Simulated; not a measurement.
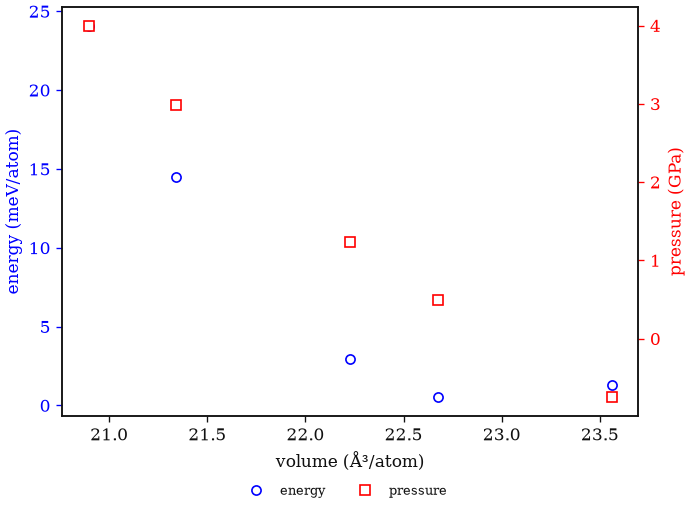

The plot gives the computed energy and pressure against volume for RbO, space group Immm (No. 71).

Cell as given: a = 5.087 Å, b = 5.087 Å, c = 5.087 Å, α = 131.22°, β = 107.96°, γ = 91.88°; 4 atoms.

Method: plane-wave DFT, no spin polarisation; energies at scaled volumes of the given cell, shape and fractions fixed, counted from the fit's minimum, third-order Birch-Murnaghan fit. Level: PBE.

```tsv
setting	value
k mesh	8×8×8
occupations	Fermi–Dirac
smearing width	0.05 eV
potentials	built-in PAW
wave cutoff	420 eV
density cutoff	1680 eV
```

The points at volume 21.78 Å³/atom and 23.12 Å³/atom are left out of the plot. What values does the calculation give there?

| volume (Å³/atom) | energy (meV/atom) | pressure (GPa) |
| --- | --- | --- |
| 21.78 | 7.48 | 2.06 |
| 23.12 | 0.06 | −0.16 |

Limits of the calculation: the atomic fractions, and in a volume scan the shape, are frozen while scaling, which makes layered, chain and framework solids too stiff.

Run time: the PBE equation of state behind this (4 atoms in its input) took 31 s of wall time on 2 threads of Arm Neoverse V1. The host was shared, and the program was a development build.
